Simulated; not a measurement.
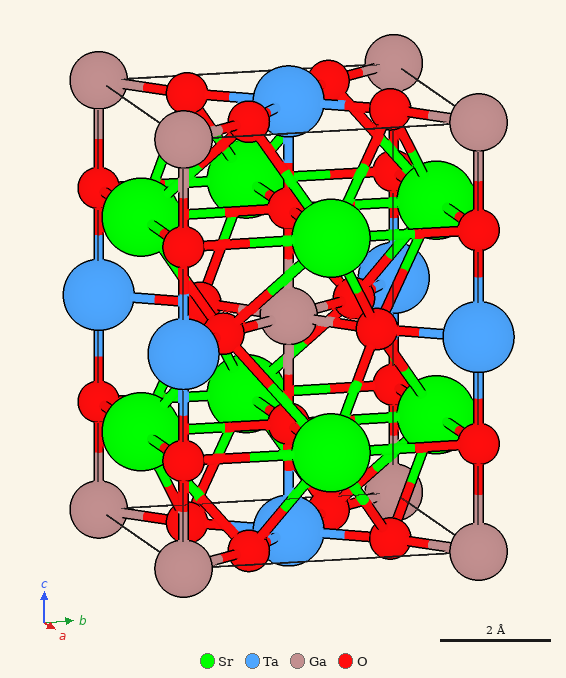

Shown here is a ball-and-stick view of the crystal, taken slightly off an axis. Thin lines show the conventional unit cell, with boundary atoms drawn in all their periodic places.

The composition is Sr2TaGaO6.

Q: To which atoms is each Ga bonded?

A: Each Ga has six O in an octahedral arrangement at about 2.0 Å.

Q: Describe the bonded network.

A: The bonds build a three-dimensional framework.

Starting structure: a measured structure from the Crystallography Open Database. The geometry comes from a coarse first relaxation with DFT PBE, scalar-relativistic, plane waves, PAW.

Timing: a run of the PBE cell relaxation behind this (10 atoms in its input) took 47 s (wall time) on one thread of Arm Neoverse V1, with a peak memory of 0.44 GiB. The host was shared with other jobs. The program was a development build.
